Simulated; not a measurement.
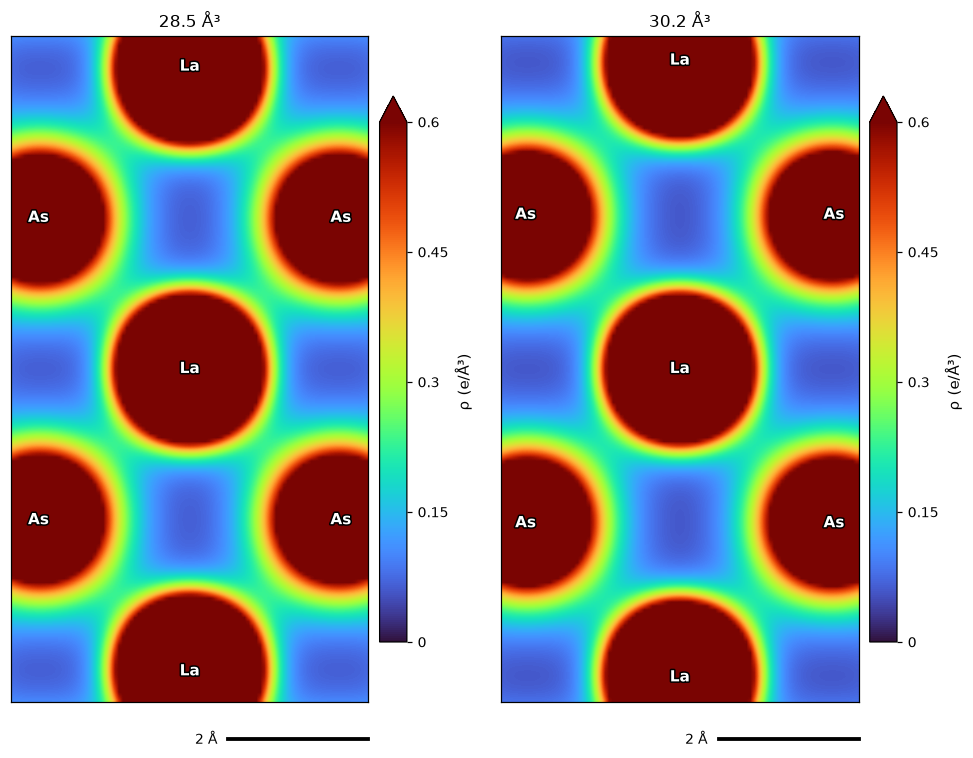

LaAs. The valence charge density (pseudo) of cells scaled evenly to different volumes (given per atom above each panel), on the (011) plane of each (indices in the axes of the cell below), at one length scale and on one colour scale.

Computed with Kohn-Sham DFT of a periodic cell, PBE, built-in PAW.

Core electrons are frozen (PAW), and the valence fields are smoothed inside the atomic spheres.

The largest cell:

```yaml
crystal:
  lattice:
    - [0.00000, 3.11597, 3.11597]
    - [3.11597, 0.00000, 3.11597]
    - [3.11597, 3.11597, 0.00000]
  atoms:
    - { symbol: La, position: [0.50000, 0.50000, 0.50000] }
    - { symbol: As, position: [0.00000, 0.00000, 0.00000] }
```

| volume (Å³/atom) | La–As contact in the plane (Å) | ρ at its midpoint (e/Å³) | pressure (GPa) | 
| --- | --- | --- | --- |
| 28.51 | 3.055 | 0.230 | 2.9 | 
| 29.67 | 3.096 | ? | ? | 
| 30.25 | 3.116 | 0.210 | −1.1 | 

Q: What values belong in the row with question marks?

A: Over the known rows ln ρ falls by 1.49 per Å of La–As distance (the line through the two), which gives 0.216 e/Å³ at 3.096 Å; the calculation gives 0.216 e/Å³. For the pressure, a straight line in volume between the neighbouring rows gives 0.2 GPa; the calculation gives 0.1.

Cost: 3 timed runs behind this (PBE single point; inputs of 2 atoms) took 1.7 to 2.1 s of wall time each, on one thread of Intel Xeon at 2.3 GHz. Launch command: `dft run input.yaml --threads 1 --pin off --max-ram 3584MiB --backend cpu --events-out ev --progress --plain --runs-dir out`. The hosts were shared with other jobs. The program was a development build.
